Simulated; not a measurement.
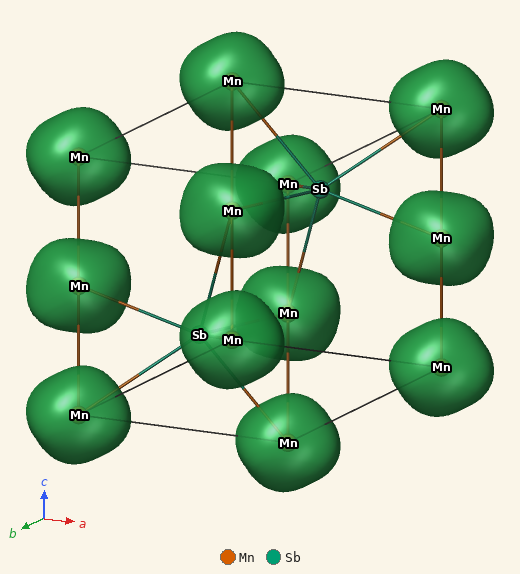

The picture shows: MnSb. Isosurface of the magnetisation density (up minus down) at +0.15 e/Å³ (green), seen at an oblique angle. Sticks mark near contacts.

Space group P6₃/mmc; spin-polarised.

Method: DFT PBEsol, scalar-relativistic, plane waves, PAW.

> Describe the spin distribution.

The largest spin moments sit on Mn: +2.9 μB (×2) in one cell of 4 atoms, with smaller moments on other sites: Sb (up to −0.09 μB): parallel main moments (a ferromagnetic arrangement) in this solution. The cell of the calculation (4 atoms) carries 5.7 μB of net spin moment.

Timing: a run of the PBEsol cell relaxation behind this needed 2.8 min on one thread of Intel Xeon 6975P-C (Granite Rapids). Shared host; development build.
